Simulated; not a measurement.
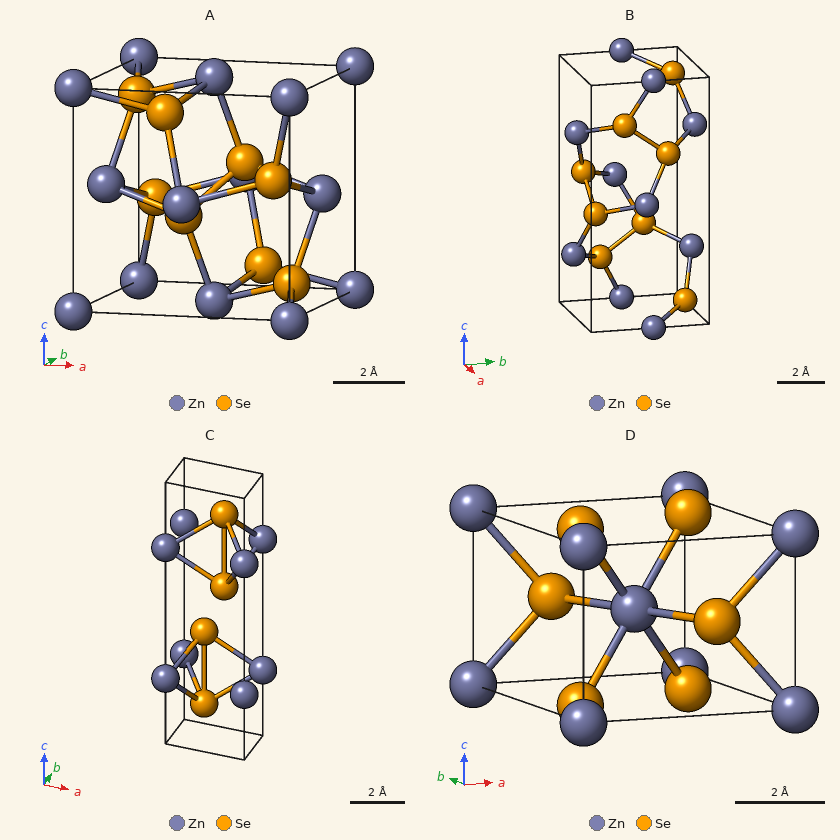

Four structures of ZnSe₂, each relaxed to rest (conventional cells in solid outline, small ones repeated, each panel with its own scale). Method: DFT PBE, scalar-relativistic, plane waves, PAW, without spin polarisation.

**Name the structure in each panel.**

A: pyrite, Pa-3; B: 12 atoms a cell on a primitive tetragonal lattice, P4_1; C: 6 atoms a cell on a primitive hexagonal lattice, P6_3/mmc; D: 6 atoms a cell on a primitive orthorhombic lattice, Pnnm.

**Which of these is lowest in energy, and how far above it do the others lie?**

A, then D (+30 meV/atom), B (+51 meV/atom) and C (+237 meV/atom), energies at zero smearing.

**Collect the results in a table.**

| panel | structure | E − E(lowest) (meV/atom) | volume (Å³/atom) | gap (eV) |
| --- | --- | --- | --- | --- |
| A | Pa-3 | 0 | 21.5 | 0.81 |
| D | Pnnm | 30 | 22.1 | 0.14 |
| B | P4_1 | 51 | 25.7 | 0.88 |
| C | P6_3/mmc | 237 | 21.8 | metal |

Some of these may be structure types tried for this composition rather than known phases, and the most stable form need not be among them. Gaps are taken on the k-mesh, the band path or extra points of each run.

Time and hardware: 4 timed runs behind this (PBE cell relaxation; inputs of 6 to 12 atoms) took 91 s to 11 min of wall time each, on one thread of various Arm Neoverse and Intel Xeon processors. Launch command: `dft run input.yaml --threads 1 --pin off --max-ram 2560MiB --backend cpu --events-out ev --progress --plain --runs-dir out`. The hosts were shared, and the program was a development build.
